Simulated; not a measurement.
# Run report: Ge2Pt, single-point calculation

Ge2Pt (Pnnm, 6 atoms in the cell), computed with DFT, PBE, paw_fr, spin-orbit coupling.

The structure derives from an entry of the Crystallography Open Database. The run did not end well. Figures and captions count atoms from 1; the log counts them from 0 in places.

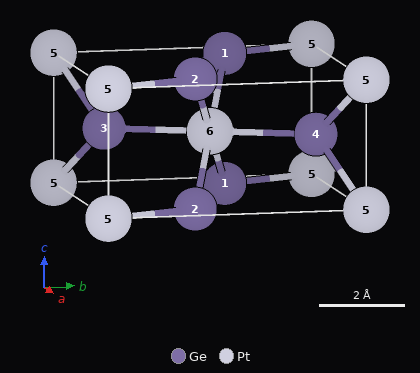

The structure as given in the input (ball-and-stick view of the cell of the calculation, seen slightly off an axis; atoms are numbered from 1 in the order of the input).

### Input file
```yaml
crystal:
  lattice:
    - [5.8248247866, 0.0, 0.0]
    - [0.0, 6.272974656, 0.0]
    - [0.0, 0.0, 3.1180220807]
  atoms:
    - { symbol: Ge, position: [0.1748971992, 0.6263296815, 0.0] }
    - { symbol: Ge, position: [0.8251028008, 0.3736703185, 0.0] }
    - { symbol: Ge, position: [0.3251028008, 0.1263296815, 0.5] }
    - { symbol: Ge, position: [0.6748971992, 0.8736703185, 0.5] }
    - { symbol: Pt, position: [0.0, 0.0, 0.0] }
    - { symbol: Pt, position: [0.5, 0.5, 0.5] }
basis:
  ecutwfc: 420
  ecutrho_ratio: 9
kpoints:
  mp_grid: { grid: [6, 6, 12] }
hamiltonian:
  xc: pbe
  pseudopotentials: { kind: paw_fr }
scf:
  occupations: { method: gaussian, width: 0.1 }
  mixing: { preconditioner: local_kerker }
output:
  forces: true
  eigenvalues: true
  stress: true
magnetization:
  noncollinear: true
  spin_orbit: true
```

Run as:
```bash
dft run input.yaml --threads 1 --pin off --max-ram 2560MiB --backend cpu --events-out ev --progress --plain --runs-dir out
```

### What the program printed
```
Engine: dft, x86_64-unknown-linux-gnu
Pseudopotentials: kind: paw_fr
Pseudopotential: Ge, paw_fr, valence charge 14, recommended cutoff 420 eV (normal), Ge.paw#standard-fr
Pseudopotential: Pt, paw_fr, valence charge 18, recommended cutoff 420 eV (normal), Pt.paw#standard-fr
Functional definition: PBE
  parameter kappa = 0.804
  parameter beta = 0.06672455060314922
  exchange = pbe_x(kappa = kappa, mu = beta*pi^2/3)
  correlation = pbe_c(beta = beta)
non-collinear run that drives no moment, with spin-orbit: no starting moment large enough to seed its density (crystal.atoms[].spin), no starting occupations that ask for one, no magnetisation constraint and no magnetic field, so the semilocal B_xc is pinned to zero
Crystal: 6 atoms, lattice volume = 113.929 Å³
Basis set: ecut = 420 eV, 2233 PW (Γ), exchange–correlation on 120×128×64 points (8 copies of the dense FFT grid, shifted against one another)
Bands: 112, of which v1, the nominal top of the filled ones, is band 92 counted from 1 (91 counted from 0)
Symmetry: 8 space group operations + 8 with time reversal
Magnetic group: BNS 58.394 (UNI 492), of the structure as read, at distance tolerance 4.8e-5 Å
k-points: 112 of 432
Projection manifold: j_resolved (fully-relativistic pseudo-atomic orbitals)
Non-local potential: Ge, projectors of the file, l = 0: 2, l = 1: 4, l = 2: 6, l = 3: 2
Non-local potential: Pt, projectors of the file, l = 0: 3, l = 1: 4, l = 2: 4, l = 3: 2
PAW form: soft (Blöchl's): semilocal exchange-correlation on the pseudo side does not see the compensation charge
PAW one-centre angular grid: Ge, 590 points (default); XC on 64 Gauss nodes
PAW one-centre angular grid: Pt, 590 points (default); XC on 64 Gauss nodes
Initial density: superposition of atomic densities (chi_scale 0.1, normalization cell, long waves kept (reshape's long-wave potential 0.00 eV rms))
Initial wavefunctions: pseudopotential atomic-orbital guess
Functional: x = pbe(κ = 0.804, μ = 0.2195149727645171), c = pbe(β = 0.06672455060314922)
spin=Noncollinear: local-Kerker preconditioning applied to the charge; magnetization (m_x, m_y, m_z) channels mix plain (no charge-response kernel on spin).
SCF iter   1: F=—  HF=-42301.291358 eV  |F-HF|=—  |Δ(HF+E_count)|=         —  Δρ=1.18e-1  dr2=2.56e1  dr2_m=0.00e0 (ungated)  ethr=3.10e-3  |M|=0.00e0 ∫|m|=0.00e0 μB  |m|>n=0.0e0 m-floor=0.0e0 τ_xc=0.0e0  β_m=0.30  ⟨swp⟩=5.8  Hψ=25880  notcnv=0  defer=200
SCF iter   2: F=—  HF=-42297.837261 eV  |F-HF|=—  |Δ(HF+E_count)|=    3.45e0  Δρ=4.19e-2  dr2=2.28e0  dr2_m=0.00e0 (ungated)  ethr=3.10e-3  |M|=0.00e0 ∫|m|=0.00e0 μB  |m|>n=0.0e0 m-floor=0.0e0 τ_xc=0.0e0  β_m=0.36  ⟨swp⟩=2.1  Hψ=10997  notcnv=0  defer=1420
SCF iter   3: F=—  HF=-42297.512389 eV  |F-HF|=—  |Δ(HF+E_count)|=   3.25e-1  Δρ=1.72e-2  dr2=1.56e-1  dr2_m=0.00e0 (ungated)  ethr=2.48e-3  |M|=0.00e0 ∫|m|=0.00e0 μB  |m|>n=0.0e0 m-floor=0.0e0 τ_xc=0.0e0  β_m=0.66  ⟨swp⟩=2.0  Hψ=7602  notcnv=0  defer=1450
SCF iter   4: F=—  HF=-42297.538249 eV  |F-HF|=—  |Δ(HF+E_count)|=   2.59e-2  Δρ=4.48e-3  dr2=3.87e-2  dr2_m=0.00e0 (ungated)  ethr=1.70e-4  |M|=0.00e0 ∫|m|=0.00e0 μB  |m|>n=0.0e0 m-floor=0.0e0 τ_xc=0.0e0  β_m=0.63  ⟨swp⟩=2.2  Hψ=8503  notcnv=0  defer=1422
SCF iter   5: F=—  HF=-42297.530981 eV  |F-HF|=—  |Δ(HF+E_count)|=   7.27e-3  Δρ=1.30e-3  dr2=3.22e-3  dr2_m=0.00e0 (ungated)  ethr=4.21e-5  |M|=0.00e0 ∫|m|=0.00e0 μB  |m|>n=0.0e0 m-floor=0.0e0 τ_xc=0.0e0  β_m=0.70  ⟨swp⟩=2.9  Hψ=10305  notcnv=0  defer=1422
SCF iter   6: F=—  HF=-42297.530560 eV  |F-HF|=—  |Δ(HF+E_count)|=   4.21e-4  Δρ=4.10e-4  dr2=1.34e-4  dr2_m=0.00e0 (ungated)  ethr=3.50e-6  |M|=0.00e0 ∫|m|=0.00e0 μB  |m|>n=0.0e0 m-floor=0.0e0 τ_xc=0.0e0  β_m=0.85  ⟨swp⟩=2.0  Hψ=7094  notcnv=0  defer=1422
SCF iter   7: F=—  HF=-42297.530548 eV  |F-HF|=—  |Δ(HF+E_count)|=   1.29e-5  Δρ=5.06e-5  dr2=2.27e-6  dr2_m=0.00e0 (ungated)  ethr=1.46e-7  |M|=0.00e0 ∫|m|=0.00e0 μB  |m|>n=0.0e0 m-floor=0.0e0 τ_xc=0.0e0  β_m=0.93  ⟨swp⟩=2.0  Hψ=10516  notcnv=0  defer=1422
SCF iter   8: F=—  HF=-42297.530518 eV  |F-HF|=—  |Δ(HF+E_count)|=   2.91e-5  Δρ=1.20e-5  dr2=1.69e-7  dr2_m=0.00e0 (ungated)  ethr=2.47e-9  |M|=0.00e0 ∫|m|=0.00e0 μB  |m|>n=0.0e0 m-floor=0.0e0 τ_xc=0.0e0  β_m=0.96  ⟨swp⟩=2.9  Hψ=11302  notcnv=0  defer=1422
```

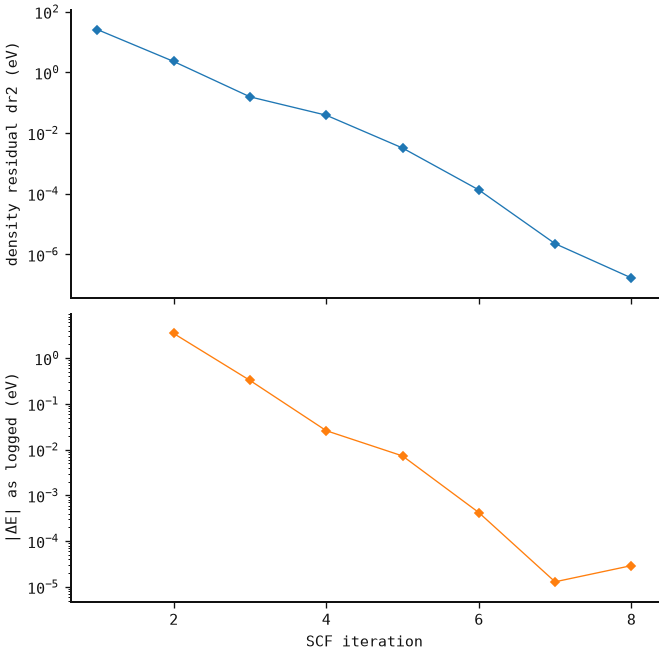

Convergence of the self-consistent field: density residual dr2 and size of the energy change against the SCF iteration. The run ended after 8 iterations.

### Outcome

```json
{"quantity": "outcome", "value": "stopped at the time limit"}
{"quantity": "space group (tolerance 0.01 Å)", "value": "Pnnm (58)"}
{"quantity": "hardware", "value": "1 thread of AMD EPYC (Zen 3), 32 GiB of memory available, shared host"}
{"quantity": "wall time", "value": "2.4 min"}
{"quantity": "peak memory", "value": "2 GiB"}
```

Settings chosen away from the usual ones: basis.ecutrho_ratio set to 9; scf.mixing.preconditioner set to local_kerker; hamiltonian.pseudopotentials set to {"kind": "paw_fr"}; magnetization set to {"noncollinear": true, "spin_orbit": true}. The run was cut off by its time limit, so the output is incomplete.
